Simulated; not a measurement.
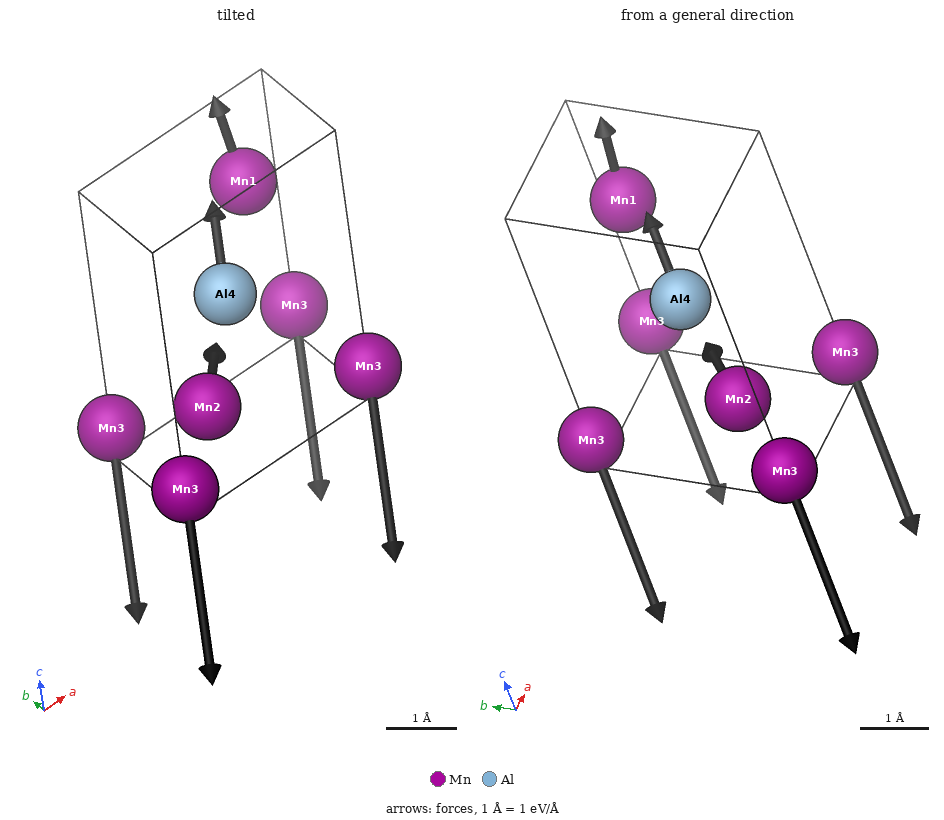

Structure drawing (spheres-only), viewed slightly off an axis and from a general direction. The simulation cell is drawn as a box. The arrows are the computed forces on the atoms.

System: Mn3Al. Method used: DFT PBEsol, scalar-relativistic, plane waves, PAW. It ran with 420 eV cutoff, Brillouin-zone sampling on a 14×14×14 mesh, Gaussian smearing of 0.15 eV, collinear spins.

Do the forces show a relaxed structure?

Answer. No. The atoms still feel forces of up to about 2.5 eV/Å, far above a usual threshold of 0.01 to 0.03 eV/Å.

Which atom is furthest from force balance?

Answer. Mn3, about 2.5 eV/Å.

List the mean force on each species.

Answer. Mean magnitudes: about Mn 1.4 eV/Å, Al 1 eV/Å.

Origin of the cell: a structure listed in the Materials Project. The cell was then strained or its atoms displaced on purpose. An electronic-structure calculation with the program was run on it.

Run time: the PBEsol single point behind this (4 atoms in its input) took 2 min (wall time) on one thread of Intel Xeon 6975P-C (Granite Rapids), with a peak memory of 1.3 GiB. The host was shared, so the time is rough. The program was a development build.
